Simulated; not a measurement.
This input was run:

```yaml
crystal:
  lattice:
    - [0.0, 4.1175163063, 4.2628978354]
    - [2.3895119538, 0.0, 4.2628978354]
    - [2.3895119538, 4.1175163063, 0.0]
  atoms:
    - { symbol: Ti, position: [0.75, 0.75, 0.75] }
    - { symbol: Ti, position: [0.5, 0.5, 0.5] }
    - { symbol: Si, position: [0.41256561, 0.08743439, 0.41256561] }
    - { symbol: Si, position: [0.08743439, 0.41256561, 0.08743439] }
    - { symbol: Si, position: [0.16256561, 0.83743439, 0.16256561] }
    - { symbol: Si, position: [0.83743439, 0.16256561, 0.83743439] }
hamiltonian:
  xc: pbesol
  pseudopotentials: { kind: paw }
kpoints:
  mp_grid: { grid: [6, 6, 6] }
  band_path:
    path:
      - [[0.0, 0.0, 0.0], [0.5, 0.0, 0.5], [1.0, 0.5, 0.5], [0.5, 0.5, 0.0], [0.0, 0.0, 0.0], [0.0, 0.4127457158, 0.4127457158], [0.5, 0.2443551471, 0.7443551471], [0.5, 0.0, 0.5]]
      - [[1.0, 0.5, 0.5], [1.0, 0.5872542842, 0.5872542842]]
      - [[0.0, 0.4127457158, 0.4127457158], [0.5, 0.7556448529, 0.2556448529], [0.5, 0.5, 0.0]]
      - [[0.5, 0.5, 0.5], [0.0, 0.0, 0.0]]
    npoints: 14
scf:
  occupations: { method: fermi_dirac, width: 0.05 }
  n_extra_bands: 15
output:
  forces: true
  stress: true
  eigenvalues: true
  fatbands: false
  write_density: true
  write_potential: true
  elf: true
  volumetric_format: npy
```

System: TiSi2, space group Fddd (No. 70), 6 atoms in the primitive cell.

Method: PBEsol, built-in PAW, no spin polarisation, no spin-orbit coupling, 6×6×6 k mesh, 420 eV cutoff, Fermi-Dirac smearing of 0.05 eV.

What does the calculation give for the electronic structure? The path is Γ–Y–T–Z–Γ–X–A1–Y|T–X1|X–A–Z|L–Γ.

A metal: 4 bands cross the Fermi level along this path. Bands cross the Fermi level on Γ–Y, Z–Γ, Γ–X, X–A1, T–X1, X–A and L–Γ, and not on Y–T, T–Z, A1–Y and A–Z. At T the nearest levels lie 0.71 eV below and 0.79 eV above the Fermi level.

The PAW data sets were made with another functional. The k mesh is thin for a metal, so its Fermi level is uncertain. The cell is a database's computed one. In reduced coordinates of the cell that was run, Y is (0.5, 0, 0.5), T is (1, 0.5, 0.5), Z is (0.5, 0.5, 0), X is (0, 0.413, 0.413), A1 is (0.5, 0.244, 0.744), X1 is (1, 0.587, 0.587), A is (0.5, 0.756, 0.256) and L is (0.5, 0.5, 0.5).

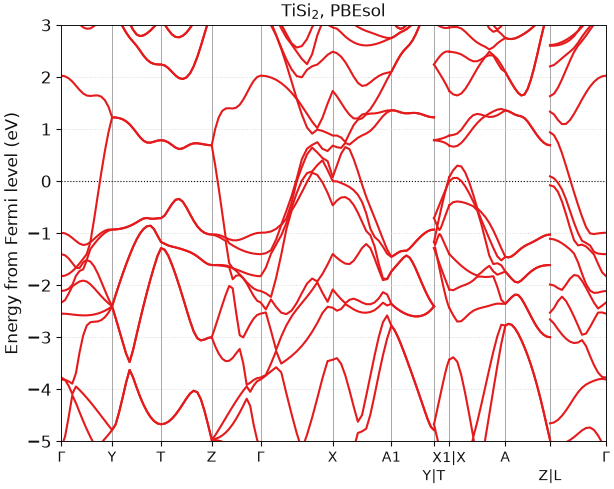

Band structure. Energies are counted from the Fermi level.

Run time: the PBEsol band structure behind this (6 atoms in its input) took 9.8 s of wall time on 2 threads of Intel Xeon Platinum 8259CL (Skylake/Cascade Lake), with a peak memory of 0.56 GiB. Launch command: `dft run input.yaml --threads 2 --pin off --max-ram 5632MiB --backend cpu --events-out ev --progress --plain --runs-dir out`. The host was shared, so the time is rough. The program was a development build.
